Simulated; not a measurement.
## B3N4: geometry relaxation (part 3 of 4)

B3N4 (slab, 7 atoms in the cell); DFT PBE+D3(BJ), scalar-relativistic, plane waves, PAW, spin-polarised; cutoff 420 eV, 12×12×1 k-mesh, Gaussian smearing of 0.05 eV, collinear spins. The structure derives from a Materials Project entry. The input holds or restrains some coordinates. It belongs to a series of runs on one base structure; here: N put at a top B site.

Geometry of the input (Å; fractional positions):
```
2.5052  0.0000  0.0000
1.2501  2.1710  0.0000
0.0000  0.0000  25.6790
B  0.4999  0.4999  0.3310
N  0.8334  0.8334  0.3310
B  0.9999  0.9999  0.4611
N  0.3334  0.3334  0.4611
B  0.4999  0.4999  0.5911
N  0.8334  0.8334  0.5911
N  0.4999  0.4999  0.6519
```

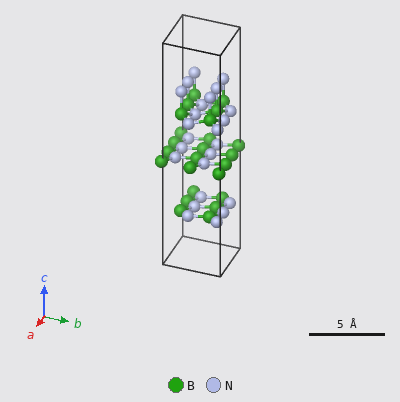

The geometry at step 6 of the log (ball-and-stick view of the 3 × 2 repeat of the cell, with the vacuum cut short, seen slightly off an axis).

What the program printed, continued:
```
SCF iter   1: F=—  HF=-2006.975295 eV  |F-HF|=—  |Δ(HF+E_count)|=         —  Δρ=1.04e-2 (↑1.03e-2 ↓1.04e-2)  dr2=1.03e0  dr2_m=1.91e-3  M=0.003 μB ∫|m|=0.018 μB  β_m=0.30  ethr=3.10e-3  p=-0.110 e·Å  D=-1.42e-1 V/Å  ΔV_dip=3.65 eV  dr2_dipole=4.02e-2  V_vac-E_F(+/−)=7.62/3.97 eV  ⟨swp⟩=4.8  Hψ=8506  notcnv=0  defer=66
efield: sawtooth ramp at fractional position 0.9714 (handed on by an earlier solve), width 0.0400; the density the first Hamiltonian is built on has a dipole p = -0.110 e·Å; the dipole correction subtracts the counter field D = -1.42e-1 V/Å, which shifts the + side's vacuum level by +3.65 eV against the − side's; the planar-averaged density in the ramp window peaks in size at 1.3e-6 e/Å³
preconditioner: auto → none  [insulator: Δε(μ)=0.083 eV  Ē_g=14.893 eV  σ=0.050 eV  W_gap=0.73  n_scr=16 (ndim 8)  ℏωp=16.9 eV  f_vac=0.552  D(μ)=1.44/eV (n_scr^D=10)  ε∞_Penn≈2.3]
SCF iter   2: F=—  HF=-2007.284155 eV  |F-HF|=—  |Δ(HF+E_count)|=   3.09e-1  Δρ=2.13e-2 (↑2.12e-2 ↓2.13e-2)  dr2=7.96e0  dr2_m=1.18e-3  M=-0.000 μB ∫|m|=0.013 μB  β_m=0.30  ethr=3.10e-3  p=-0.035 e·Å  D=-4.52e-2 V/Å  ΔV_dip=1.16 eV  dr2_dipole=9.33e-1  V_vac-E_F(+/−)=6.59/5.43 eV  ⟨swp⟩=3.1  Hψ=4355  notcnv=0  defer=208  κ⁻¹=1.0e0(r=1)
density mixer auto → broyden: gapped, with few screened modes (density of states about μ 0.89 of a free-electron gas's, 16 screened modes)
SCF iter   3: F=—  HF=-2006.823647 eV  |F-HF|=—  |Δ(HF+E_count)|=   4.61e-1  Δρ=5.23e-3 (↑5.23e-3 ↓5.21e-3)  dr2=1.51e-1  dr2_m=1.02e-3  M=0.002 μB ∫|m|=0.013 μB  β_m=0.30  ethr=3.10e-3  p=-0.118 e·Å  D=-1.53e-1 V/Å  ΔV_dip=3.92 eV  dr2_dipole=1.62e-2  V_vac-E_F(+/−)=7.58/3.66 eV  ⟨swp⟩=2.9  Hψ=3331  notcnv=0  defer=216  κ⁻¹=4.1e-3(r=2)
SCF iter   4: F=—  HF=-2006.807238 eV  |F-HF|=—  |Δ(HF+E_count)|=   1.64e-2  Δρ=2.64e-3 (↑2.64e-3 ↓2.62e-3)  dr2=1.65e-2  dr2_m=4.99e-4  M=0.001 μB ∫|m|=0.010 μB  β_m=0.46  ethr=5.20e-4  p=-0.100 e·Å  D=-1.30e-1 V/Å  ΔV_dip=3.33 eV  dr2_dipole=6.32e-4  V_vac-E_F(+/−)=7.52/4.19 eV  ⟨swp⟩=2.4  Hψ=3099  notcnv=0  defer=234  κ⁻¹=3.5e-4(r=3)
SCF iter   5: F=—  HF=-2006.807527 eV  |F-HF|=—  |Δ(HF+E_count)|=   2.89e-4  Δρ=8.01e-4 (↑8.01e-4 ↓8.00e-4)  dr2=3.37e-3  dr2_m=9.35e-5  M=0.001 μB ∫|m|=0.004 μB  β_m=0.65  ethr=5.70e-5  p=-0.090 e·Å  D=-1.16e-1 V/Å  ΔV_dip=2.99 eV  dr2_dipole=3.09e-4  V_vac-E_F(+/−)=7.49/4.51 eV  ⟨swp⟩=2.1  Hψ=3074  notcnv=0  defer=250  κ⁻¹=3.1e-5(r=4)
SCF iter   6: F=—  HF=-2006.807680 eV  |F-HF|=—  |Δ(HF+E_count)|=   1.53e-4  Δρ=2.88e-4 (↑2.88e-4 ↓2.88e-4)  dr2=3.07e-4  dr2_m=7.53e-6  M=0.001 μB ∫|m|=0.002 μB  β_m=0.66  ethr=1.16e-5  p=-0.092 e·Å  D=-1.19e-1 V/Å  ΔV_dip=3.06 eV  dr2_dipole=2.64e-5  V_vac-E_F(+/−)=7.51/4.45 eV  ⟨swp⟩=2.1  Hψ=3077  notcnv=0  defer=252  κ⁻¹=8.1e-6(r=5)
SCF iter   7: F=—  HF=-2006.807718 eV  |F-HF|=—  |Δ(HF+E_count)|=   3.79e-5  Δρ=1.53e-4 (↑1.52e-4 ↓1.53e-4)  dr2=4.39e-5  dr2_m=1.20e-6  M=0.000 μB ∫|m|=0.001 μB  β_m=0.97  ethr=3.45e-7  p=-0.091 e·Å  D=-1.18e-1 V/Å  ΔV_dip=3.04 eV  dr2_dipole=3.23e-7  V_vac-E_F(+/−)=7.51/4.47 eV  ⟨swp⟩=13.5  Hψ=12181  notcnv=0  κ⁻¹=9.2e-7(r=6)
iter 8 did not close the SCF: its close was put off for a magnetic moment that had not settled (scf_convergence_deferred on its scf_iter line)
SCF iter   8: F=-2006.807735 eV  HF=-2006.807735 eV  |F-HF|=2.63e-7  |Δ(HF+E_count)|=   1.73e-5  Δρ=2.73e-5 (↑2.72e-5 ↓2.73e-5)  dr2=2.61e-6  dr2_m=6.71e-8  M=0.000 μB ∫|m|=0.000 μB  β_m=1.20  ethr=1.52e-7  p=-0.091 e·Å  D=-1.18e-1 V/Å  ΔV_dip=3.04 eV  dr2_dipole=1.26e-7  V_vac-E_F(+/−)=7.51/4.47 eV  ⟨swp⟩=7.5  Hψ=8306  notcnv=0  κ⁻¹=3.6e-8(r=7)
SCF iter   9: F=-2006.807736 eV  HF=-2006.807736 eV  |F-HF|=1.74e-7  |Δ(HF+E_count)|=   1.27e-6  Δρ=8.38e-6 (↑8.25e-6 ↓8.38e-6)  dr2=2.44e-7  dr2_m=1.71e-9  M=0.000 μB ∫|m|=0.000 μB  ethr=8.98e-9  p=-0.091 e·Å  D=-1.18e-1 V/Å  ΔV_dip=3.04 eV  dr2_dipole=9.95e-10  V_vac-E_F(+/−)=7.51/4.47 eV  ⟨swp⟩=3.3  Hψ=6467  notcnv=0
the starting moments were not kept: the SCF closed with an absolute magnetisation of 1.7e-4 μB, where they sum to 3 μB in size (1 site). That is at most 0.1 of that sum. Measured as dr2_m measures the in/out step, that magnetisation stands 1.7e-8 eV from none, at or under the dr2_threshold of 1.0e-4 eV: it is no larger than a step whose dr2_m would equal this threshold.
SCF 2 converged in 9 iterations: F = -2006.807736 eV  dr2 = 2.44e-7
  greatest PAW one-centre occupation: 0.861 electrons in one spin orbital (limit 2), on the N atom at site 6 (counted from 0), in its partial waves of l = 0
relax step   2: F+E_penalty+E_count = -2006.80773622 eV  Δ(F+E_penalty+E_count) = -5.775e-1 eV  max|allowed force component| = 2.309e0 eV/Å  Δτ_max = 0.1699 Å  (9 SCF iters, dr2 threshold 1.00e-4 eV, accepted)
[... from here on the SCF iterations and repeated set-up lines of each step are left out, up to the last step ...]
SCF 3 converged in 13 iterations: F = -2006.926503 eV  dr2 = 2.91e-8
relax step   3: F+E_penalty+E_count = -2006.92650293 eV  Δ(F+E_penalty+E_count) = -1.188e-1 eV  max|allowed force component| = 1.839e0 eV/Å  Δτ_max = 0.1674 Å  (13 SCF iters, dr2 threshold 1.00e-4 eV, accepted)
SCF 4 converged in 15 iterations: F = -2006.985475 eV  dr2 = 1.56e-8
relax step   4: F+E_penalty+E_count = -2006.98547516 eV  Δ(F+E_penalty+E_count) = -5.897e-2 eV  max|allowed force component| = 2.173e-1 eV/Å  Δτ_max = 0.1720 Å  (15 SCF iters, dr2 threshold 1.00e-4 eV, accepted)
SCF 5 converged in 11 iterations: F = -2006.991967 eV  dr2 = 4.44e-10
relax step   5: F+E_penalty+E_count = -2006.99196679 eV  Δ(F+E_penalty+E_count) = -6.492e-3 eV  max|allowed force component| = 1.338e-1 eV/Å  Δτ_max = 0.0596 Å  (11 SCF iters, dr2 threshold 2.95e-6 eV, accepted)
SCF 6 converged in 18 iterations: F = -2007.002432 eV  dr2 = 6.60e-10
relax step   6: F+E_penalty+E_count = -2007.00243181 eV  Δ(F+E_penalty+E_count) = -1.047e-2 eV  max|allowed force component| = 5.089e-2 eV/Å  Δτ_max = 0.1948 Å  (18 SCF iters, dr2 threshold 1.12e-6 eV, accepted)
SCF 7 converged in 15 iterations: F = -2007.005425 eV  dr2 = 8.52e-11
relax step   7: F+E_penalty+E_count = -2007.00542539 eV  Δ(F+E_penalty+E_count) = -2.994e-3 eV  max|allowed force component| = 7.140e-2 eV/Å  Δτ_max = 0.1283 Å  (15 SCF iters, accepted)
SCF 8 converged in 15 iterations: F = -2007.006957 eV  dr2 = 1.95e-10
relax step   8: F+E_penalty+E_count = -2007.00695703 eV  Δ(F+E_penalty+E_count) = -1.532e-3 eV  max|allowed force component| = 2.824e-2 eV/Å  Δτ_max = 0.1354 Å  (15 SCF iters, accepted)
SCF iter   1: F=—  HF=-2007.008161 eV  |F-HF|=—  |Δ(HF+E_count)|=         —  Δρ=2.69e-3 (↑2.53e-3 ↓2.69e-3)  dr2=1.91e-2  dr2_m=3.07e-3  M=0.171 μB ∫|m|=0.185 μB  β_m=1.20  ethr=4.16e-4  p=-0.081 e·Å  D=-1.04e-1 V/Å  ΔV_dip=2.68 eV  dr2_dipole=6.71e-4  V_vac-E_F(+/−)=7.79/5.11 eV  ⟨swp⟩=3.0  Hψ=5312  notcnv=0  defer=262
efield: sawtooth ramp at fractional position 0.9714 (handed on by an earlier solve), width 0.0400; the density the first Hamiltonian is built on has a dipole p = -0.081 e·Å; the dipole correction subtracts the counter field D = -1.04e-1 V/Å, which shifts the + side's vacuum level by +2.68 eV against the − side's; the planar-averaged density in the ramp window peaks in size at 8.2e-7 e/Å³
preconditioner: auto → LDOS  [metal: Δε(μ)=0.006 eV  Ē_g=14.917 eV  σ=0.050 eV  W_gap=0.07  n_scr=16 (ndim 8)  ℏωp=16.9 eV  f_vac=0.555  D(μ)=1.63/eV (n_scr^D=10)]
spin=Collinear: LDOS preconditioning applied to the charge; magnetization (m = ρ↑ − ρ↓) channel mixes plain (no charge-response kernel on spin).
SCF iter   2: F=—  HF=-2007.007860 eV  |F-HF|=—  |Δ(HF+E_count)|=   3.02e-4  Δρ=1.35e-3 (↑1.26e-3 ↓1.35e-3)  dr2=4.51e-3  dr2_m=9.06e-5  M=0.173 μB ∫|m|=0.185 μB  β_m=0.36  ethr=6.58e-5  p=-0.078 e·Å  D=-1.01e-1 V/Å  ΔV_dip=2.59 eV  dr2_dipole=4.32e-5  V_vac-E_F(+/−)=7.80/5.21 eV  ⟨swp⟩=2.1  Hψ=3588  notcnv=0  defer=264
density mixer auto → msr1: a metal under ldos (density of states about μ 0.80 of a free-electron gas's, 16 screened modes)
SCF iter   3: F=—  HF=-2007.006965 eV  |F-HF|=—  |Δ(HF+E_count)|=   8.94e-4  Δρ=7.53e-4 (↑7.12e-4 ↓7.53e-4)  dr2=9.60e-4  dr2_m=2.09e-4  M=0.174 μB ∫|m|=0.186 μB  β_m=0.62  ethr=1.56e-5  p=-0.078 e·Å  D=-1.01e-1 V/Å  ΔV_dip=2.61 eV  dr2_dipole=9.12e-8  V_vac-E_F(+/−)=7.80/5.19 eV  ⟨swp⟩=2.3  Hψ=2677  notcnv=0  defer=264
SCF iter   4: F=—  HF=-2007.007245 eV  |F-HF|=—  |Δ(HF+E_count)|=   2.80e-4  Δρ=1.17e-4 (↑1.17e-4 ↓1.14e-4)  dr2=7.63e-5  dr2_m=4.70e-6  M=0.174 μB ∫|m|=0.186 μB  β_m=0.57  ethr=3.31e-6  p=-0.080 e·Å  D=-1.04e-1 V/Å  ΔV_dip=2.66 eV  dr2_dipole=3.71e-8  V_vac-E_F(+/−)=7.79/5.14 eV  ⟨swp⟩=2.7  Hψ=2932  notcnv=0  defer=264
SCF iter   5: F=—  HF=-2007.007246 eV  |F-HF|=—  |Δ(HF+E_count)|=   1.17e-6  Δρ=4.63e-5 (↑4.63e-5 ↓3.60e-5)  dr2=1.08e-5  dr2_m=7.92e-7  M=0.174 μB ∫|m|=0.186 μB  β_m=0.62  ethr=2.63e-7  p=-0.080 e·Å  D=-1.04e-1 V/Å  ΔV_dip=2.67 eV  dr2_dipole=8.33e-7  V_vac-E_F(+/−)=7.79/5.12 eV  ⟨swp⟩=2.1  Hψ=2800  notcnv=0  defer=264
SCF iter   6: F=—  HF=-2007.007257 eV  |F-HF|=—  |Δ(HF+E_count)|=   1.09e-5  Δρ=2.41e-5 (↑2.41e-5 ↓1.88e-5)  dr2=1.97e-6  dr2_m=3.50e-7  M=0.174 μB ∫|m|=0.186 μB  β_m=0.63  ethr=3.71e-8  p=-0.080 e·Å  D=-1.04e-1 V/Å  ΔV_dip=2.67 eV  dr2_dipole=3.46e-7  V_vac-E_F(+/−)=7.79/5.12 eV  ⟨swp⟩=2.3  Hψ=2569  notcnv=0  defer=264
SCF iter   7: F=—  HF=-2007.007262 eV  |F-HF|=—  |Δ(HF+E_count)|=   4.51e-6  Δρ=1.24e-5 (↑1.18e-5 ↓1.24e-5)  dr2=1.38e-7  dr2_m=1.56e-7  M=0.174 μB ∫|m|=0.186 μB  β_m=0.74  ethr=6.78e-9  p=-0.080 e·Å  D=-1.04e-1 V/Å  ΔV_dip=2.67 eV  dr2_dipole=4.02e-9  V_vac-E_F(+/−)=7.79/5.12 eV  ⟨swp⟩=2.2  Hψ=2847  notcnv=0  defer=264
SCF iter   8: F=—  HF=-2007.007263 eV  |F-HF|=—  |Δ(HF+E_count)|=   8.02e-7  Δρ=8.67e-6 (↑7.06e-6 ↓8.67e-6)  dr2=2.21e-7  dr2_m=6.46e-8  M=0.174 μB ∫|m|=0.186 μB  β_m=0.67  ethr=3.45e-10  p=-0.080 e·Å  D=-1.04e-1 V/Å  ΔV_dip=2.67 eV  dr2_dipole=7.50e-9  V_vac-E_F(+/−)=7.79/5.12 eV  ⟨swp⟩=13.2  Hψ=11978  notcnv=0
iter 9 did not close the SCF: its close was put off for a magnetic moment that had not settled (scf_convergence_deferred on its scf_iter line)
SCF iter   9: F=-2007.007263 eV  HF=-2007.007263 eV  |F-HF|=1.13e-7  |Δ(HF+E_count)|=   1.03e-7  Δρ=6.25e-6 (↑4.48e-6 ↓6.25e-6)  dr2=4.43e-8  dr2_m=3.40e-8  M=0.174 μB ∫|m|=0.186 μB  β_m=0.84  ethr=3.45e-10  p=-0.080 e·Å  D=-1.04e-1 V/Å  ΔV_dip=2.67 eV  dr2_dipole=8.34e-9  V_vac-E_F(+/−)=7.79/5.12 eV  ⟨swp⟩=6.5  Hψ=8968  notcnv=0
iter 10 did not close the SCF: its close was put off for a magnetic moment that had not settled (scf_convergence_deferred on its scf_iter line)
SCF iter  10: F=-2007.007263 eV  HF=-2007.007263 eV  |F-HF|=6.41e-8  |Δ(HF+E_count)|=   1.11e-7  Δρ=3.60e-6 (↑2.75e-6 ↓3.60e-6)  dr2=2.47e-8  dr2_m=8.00e-9  M=0.174 μB ∫|m|=0.186 μB  β_m=0.78  ethr=1.53e-10  p=-0.080 e·Å  D=-1.04e-1 V/Å  ΔV_dip=2.67 eV  dr2_dipole=1.86e-10  V_vac-E_F(+/−)=7.79/5.12 eV  ⟨swp⟩=4.5  Hψ=7965  notcnv=0
iter 11 did not close the SCF: its close was put off for a magnetic moment that had not settled (scf_convergence_deferred on its scf_iter line)
SCF iter  11: F=-2007.007263 eV  HF=-2007.007263 eV  |F-HF|=1.72e-8  |Δ(HF+E_count)|=   6.04e-8  Δρ=2.25e-6 (↑2.10e-6 ↓2.25e-6)  dr2=1.81e-8  dr2_m=1.54e-9  M=0.174 μB ∫|m|=0.186 μB  β_m=0.64  ethr=8.53e-11  p=-0.080 e·Å  D=-1.04e-1 V/Å  ΔV_dip=2.67 eV  dr2_dipole=6.52e-10  V_vac-E_F(+/−)=7.79/5.12 eV  ⟨swp⟩=5.0  Hψ=8163  notcnv=0
iter 12 did not close the SCF: its close was put off for a magnetic moment that had not settled (scf_convergence_deferred on its scf_iter line)
SCF iter  12: F=-2007.007263 eV  HF=-2007.007263 eV  |F-HF|=3.06e-9  |Δ(HF+E_count)|=   2.61e-8  Δρ=4.94e-7 (↑4.76e-7 ↓4.94e-7)  dr2=1.94e-10  dr2_m=2.65e-10  M=0.174 μB ∫|m|=0.186 μB  β_m=0.70  ethr=6.25e-11  p=-0.080 e·Å  D=-1.04e-1 V/Å  ΔV_dip=2.67 eV  dr2_dipole=5.36e-12  V_vac-E_F(+/−)=7.79/5.12 eV  ⟨swp⟩=4.8  Hψ=7421  notcnv=0
iter 13 did not close the SCF: its close was put off for a magnetic moment that had not settled (scf_convergence_deferred on its scf_iter line)
SCF iter  13: F=-2007.007263 eV  HF=-2007.007263 eV  |F-HF|=1.43e-10  |Δ(HF+E_count)|=   3.14e-9  Δρ=3.04e-7 (↑3.04e-7 ↓3.01e-7)  dr2=5.63e-11  dr2_m=1.07e-10  M=0.174 μB ∫|m|=0.186 μB  β_m=0.85  ethr=1.00e-12  p=-0.080 e·Å  D=-1.04e-1 V/Å  ΔV_dip=2.67 eV  dr2_dipole=1.09e-13  V_vac-E_F(+/−)=7.79/5.12 eV  ⟨swp⟩=2.7  Hψ=6535  notcnv=0
SCF iter  14: F=-2007.007263 eV  HF=-2007.007263 eV  |F-HF|=2.23e-11  |Δ(HF+E_count)|=  2.39e-10  Δρ=2.25e-7 (↑2.18e-7 ↓2.25e-7)  dr2=6.70e-11  dr2_m=5.04e-11  M=0.174 μB ∫|m|=0.186 μB  ethr=1.00e-12  p=-0.080 e·Å  D=-1.04e-1 V/Å  ΔV_dip=2.67 eV  dr2_dipole=2.53e-12  V_vac-E_F(+/−)=7.79/5.12 eV  ⟨swp⟩=2.7  Hψ=6409  notcnv=0
the starting moments were not kept: the SCF closed with an absolute magnetisation of 1.8e-1 μB, where they sum to 3 μB in size (1 site). That is at most 0.1 of that sum.
SCF 9 converged in 14 iterations: F = -2007.007263 eV  dr2 = 6.70e-11
relax step   9: F+E_penalty+E_count = -2007.00726277 eV  Δ(F+E_penalty+E_count) = -3.057e-4 eV  max|allowed force component| = 1.926e-2 eV/Å  Δτ_max = 0.0307 Å  (14 SCF iters, accepted)
SCF converged after 14 iterations
Magnetization: 0.1738 μB (14.5869 up, 14.4131 down)
Absolute magnetization: 0.1856 μB (∫|ρ↑−ρ↓|, with the PAW one-centre terms)
Spin contamination: 0.0037 ħ² per cell (⟨S²⟩ above its minimum at these occupations)
Per-site moments (μB) at R_I (Å): [(-1.6406033363651466e-6, 0.5967516058614415), (4.558885652090606e-5, 0.5967516058614415), (-0.00014621848763943427, 0.5965978578188209), (0.002418615116876543, 0.5965978578188209), (-0.0017199497062659187, 0.6115847398839145), (0.07086513913709312, 0.6115847398839145), (0.03443972691095679, 0.6376385745564961)]
Free energy (F): -2007.007263 eV
Harris-Foulkes:  -2007.007263 eV  (|F-HF|=2.23e-11)
Internal energy: -2007.005297 eV  (E = F + TS)
E sigma→0 (E₀):  -2007.006280 eV
Entropy (-TS):   -0.001966 eV (-0.281 meV/atom)
Fermi energy:    -1.194404 eV
Dipole field:    D = -0.103940 V/Å  (p = -0.080223 e·Å, saw-weighted, corrected)
Work function:   Φ+ = 7.7918 eV   Φ− = 5.1227 eV
Levels:          The Fermi level and band energies are counted from a zero that moves with the ramp; work functions are not
--- Per-component energies (eV) ---
  E_band       = -258.232298
  E_kinetic    = 671.134813
  E_local      = -21933.099651  (includes V_loc(G=0)·N_el)
  E_nonlocal   = 220.974732
  E_hartree    = 10641.934126
  E_xc         = -333.999234
  E_vxc        = -415.926057  (∫ρ·V_xc dr)
  E_paw        = -745.555404  (= ΣΔE_a)
  E_vpaw       = -85.153422  (= ΣTr[D̂ρ^β])
  E_aug_tail   = 0.000372  (compensation charges beyond the density's cutoff)
  E_efield     = 0.004169  (sawtooth field / dipole correction)
  E_vefield    = -0.031428  (∫n·V_field dr)
  E_ewald      = 9472.501963
  E_disp       = -0.901183  (pairwise vdW)
  E_smearing   = -0.001966  (= −TS)
  E_closure    = 0.000000  (closes the sum)
  Σ components = -2007.007263   (vs F -2007.007263, Δ=0.00e0)
--- Forces (eV/Å), atoms counted from 1 ---
  atom   1  B      0.01018799     0.00588987     0.01718516
  atom   2  N     -0.00536106    -0.00309933    -0.01171072
  atom   3  B      0.00018901     0.00010927     0.00130461
  atom   4  N     -0.00083997    -0.00048560     0.00224409
  atom   5  B     -0.00261338    -0.00151084    -0.01926171
  atom   6  N     -0.00348796    -0.00201645     0.00949868
  atom   7  N      0.00192499     0.00111288     0.00073385
  max |Σ_I F_I| component: 6.03e-6 eV/Å
--- Band table (eV; the first three rows and the last of 86) ---
```

The PBE+D3(BJ) relaxation behind this (7 atoms in its input) needed 7.2 min (wall time) on one thread of Arm Neoverse V2, with a peak memory of 0.51 GiB. Command: `dft run input.yaml --threads 1 --pin off --max-ram 2560MiB --backend cpu --events-out ev --progress --plain --runs-dir out`. The host was shared, and the program was a development build.
